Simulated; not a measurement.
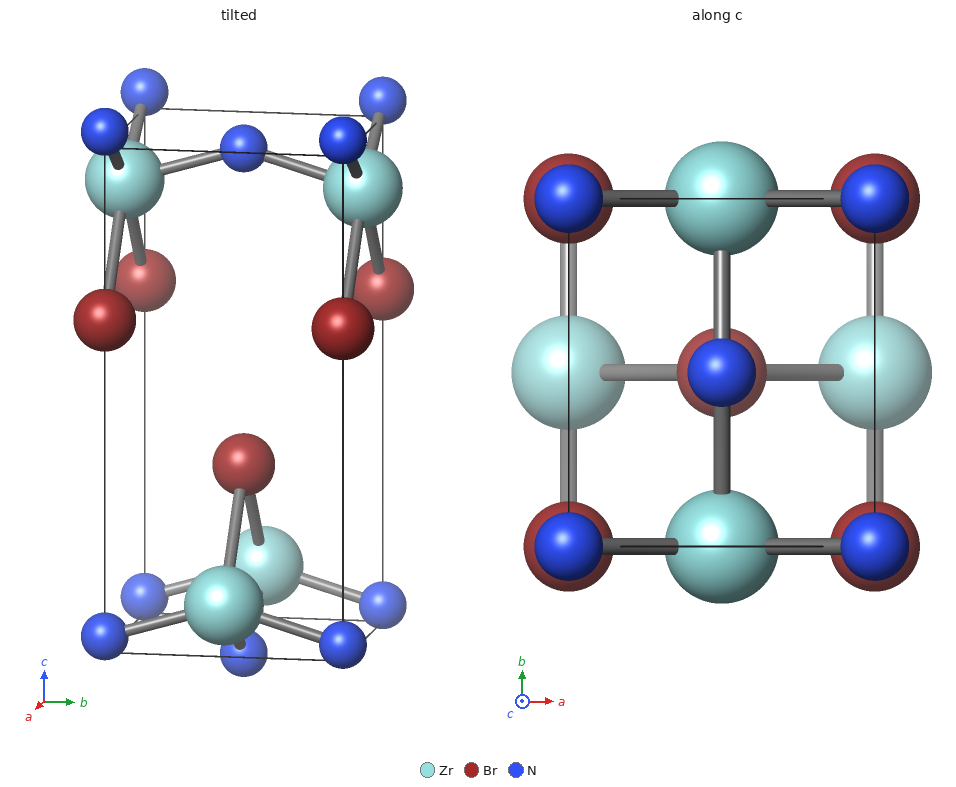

Crystal structure, ball-and-stick style, seen slightly off an axis and along the c axis. Thin lines show the conventional unit cell, with boundary atoms drawn in all their periodic places.

ZrBrN, space group Pmmn (No. 59), a = 3.612 Å, b = 4.103 Å, c = 8.698 Å, α = 90.00°, β = 90.00°, γ = 90.00°. Starting structure: a structure as deposited in the Crystallography Open Database. Earlier steps of the study may have refined or changed the cell and positions. The program was used for an electronic-structure calculation on it.

This one geometry was computed with an electronic-structure code (DFT, plane waves, PAW) at six levels of theory: Hartree-Fock, dielectric-dependent PBE0 (fraction 1/eps_inf of PBE), PBE with spin-orbit coupling, PBE, LDA and r2SCAN.

Which level gives the highest pressure at this volume, and what does that say about its equilibrium volume?

Answer. Highest: Hartree-Fock (5.1 GPa), which points to the largest equilibrium volume. Lowest, with the smallest volume: LDA (-3.8 GPa). Levels within 0.5 GPa of each other can't be told apart.

How does the band gap change with the level of theory?

Answer. LDA: a gap of 1.73 eV, direct; PBE with spin-orbit coupling: a gap of 1.82 eV, direct; PBE: a gap of 1.82 eV, direct; r2SCAN: a gap of 2.22 eV, direct; dielectric-dependent PBE0 (fraction 1/eps_inf of PBE): a gap of 3.03 eV, direct; Hartree-Fock: a gap of 10.15 eV, direct.

Collect the results in a table.

Answer.
| level | cutoff (eV) | k-mesh of the run's cell | gap (eV) | pressure (GPa) |
| --- | --- | --- | --- | --- |
| Hartree-Fock | 420 | 4×4×2 | 10.15 | 5.1 |
| dielectric-dependent PBE0 (fraction 1/eps_inf of PBE) | 420 | 4×4×2 | 3.03 | 0.5 |
| PBE with spin-orbit coupling | 420 | 8×6×4 | 1.82 | 2.0 |
| PBE | 420 | 8×6×4 | 1.82 | 2.0 |
| LDA | 420 | 8×6×4 | 1.73 | -3.8 |
| r2SCAN | 500 | 8×6×4 | 2.22 | 0.9 |

Gaps are taken on the k-mesh, the band path or extra points of each run.

Timing: 6 timed runs behind this (inputs of 6 atoms) took 6 to 54 s of wall time each (median 16 s), on 2 threads of AMD EPYC 7R13 (Zen 3), plus one NVIDIA H100 GPU for 3 of the runs. Of these: LDA single point, 6 s on 2 threads; PBE band structure, 9.2 s on 2 threads; r2SCAN single point, 12 s on 2 threads. This isn't a like-for-like benchmark. The hosts were shared, and the program was a development build.
